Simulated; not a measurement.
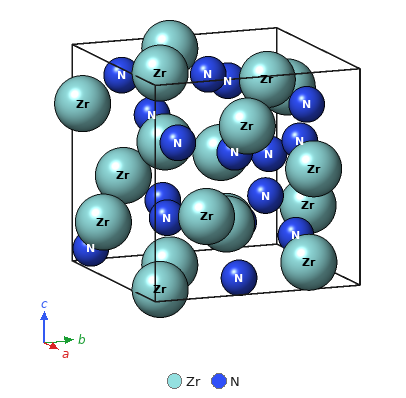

View slightly off an axis, drawn as a spheres-only model. The lines enclose the conventional unit cell; boundary atoms appear with their images.

Zr3N4, space group I-43d (No. 220), a = 6.776 Å, b = 6.776 Å, c = 6.776 Å, α = 90.00°, β = 90.00°, γ = 90.00°. The initial geometry was a structure listed in the Materials Project. Earlier steps of the study, as a rule a relaxation of our own, may have changed the cell and positions, so they can lie some per cent off the listed ones. A calculation with the program used it as input.

This one geometry was computed with an electronic-structure code (DFT, plane waves, PAW) at five levels of theory: PBE0, PBE, r2SCAN, HSE06 and PBE with spin-orbit coupling. It was relaxed beforehand with r2SCAN.

Q: Which level gives the highest pressure at this volume, and what does that say about its equilibrium volume?

A: Highest: PBE (2.1 GPa) and PBE with spin-orbit coupling (2.0 GPa), which points to the largest equilibrium volume. Lowest, with the smallest volume: PBE0 (-3.8 GPa) and HSE06 (-4.0 GPa). Levels within 0.5 GPa of each other can't be told apart.

Q: How does the band gap change with the level of theory?

A: PBE with spin-orbit coupling: a gap of 0.65 eV, direct; PBE: a gap of 0.68 eV, direct; r2SCAN: a gap of 1.01 eV, direct; HSE06: a gap of 1.56 eV, direct; PBE0: a gap of 2.26 eV, direct.

Q: Collect the results in a table.

A:
| level | cutoff (eV) | k-mesh of the run's cell | gap (eV) | pressure (GPa) |
| --- | --- | --- | --- | --- |
| PBE0 | 420 | 4×4×4 | 2.26 | -3.8 |
| PBE | 420 | 6×6×6 | 0.68 | 2.1 |
| r2SCAN | 500 | 6×6×6 | 1.01 | 0.0 |
| HSE06 | 420 | 4×4×4 | 1.56 | -4.0 |
| PBE with spin-orbit coupling | 420 | 6×6×6 | 0.65 | 2.0 |

Gaps are taken on the k-mesh or band path of each run.

Run times: 5 timed runs behind this (inputs of 14 atoms) needed 7.5 to 91 s of wall time each (median 9.6 s), on one NVIDIA H100 GPU, with 2 threads of AMD EPYC 7R13 (Zen 3). Among them: r2SCAN single point, 7.5 s; PBE band structure, 9.2 s; HSE06 single point, 87 s; PBE0 single point, 91 s. Each time covers all that its run computed. The hosts were shared, and the program was a development build.
